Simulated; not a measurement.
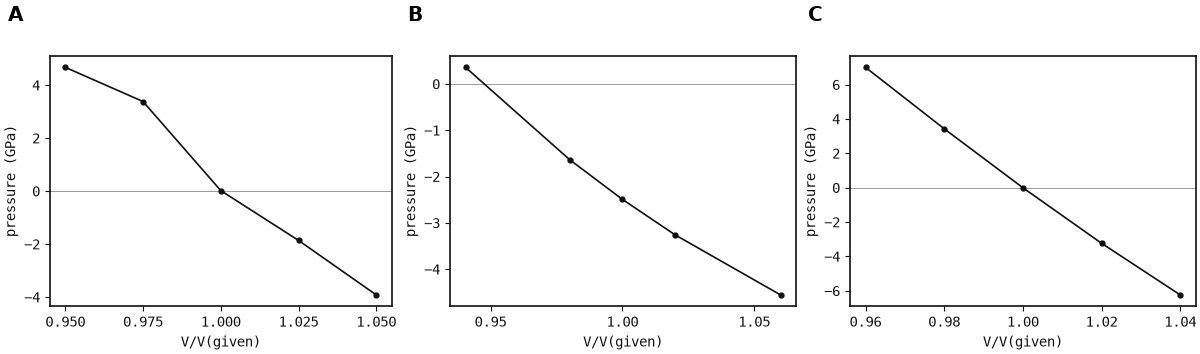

Each panel shows the pressure against V/V(given) for one of these solids: CoO, Fm-3m (No. 225), 9.6 Å³/atom; EuS, Fm-3m (No. 225), 26.4 Å³/atom; FeP, Fm-3m (No. 225), 12.9 Å³/atom.

Computed with an electronic-structure code: periodic Kohn-Sham DFT of a crystal at fixed atoms, scaled to the stated factor times the given cell; pressure positive in compression, energy less spherical unpolarised free atoms. Level: PBE, collinear spin. The state reached is ferromagnetic.

Which panel belongs to which solid?

Answer. A is FeP (pressure from −3.921 GPa to 4.671 GPa); B is EuS (pressure from −4.557 GPa to 0.358 GPa); C is CoO (pressure from −6.2 GPa to 7.0 GPa).

For CoO, limits of the calculation: semilocal functional can close the gap of open d or f salts; the moment on Co can depend on the start.

For EuS, limits of the calculation: no spin-orbit coupling on heavy atoms; open f shell, the state may not be the lowest.

For FeP, limits of the calculation: the moment on Fe can depend on the start.

Timing: 15 timed runs behind this (inputs of 2 atoms) took 7.2 to 28 s of wall time each (median 11 s), on one thread (processor not recorded). The program was a development build.
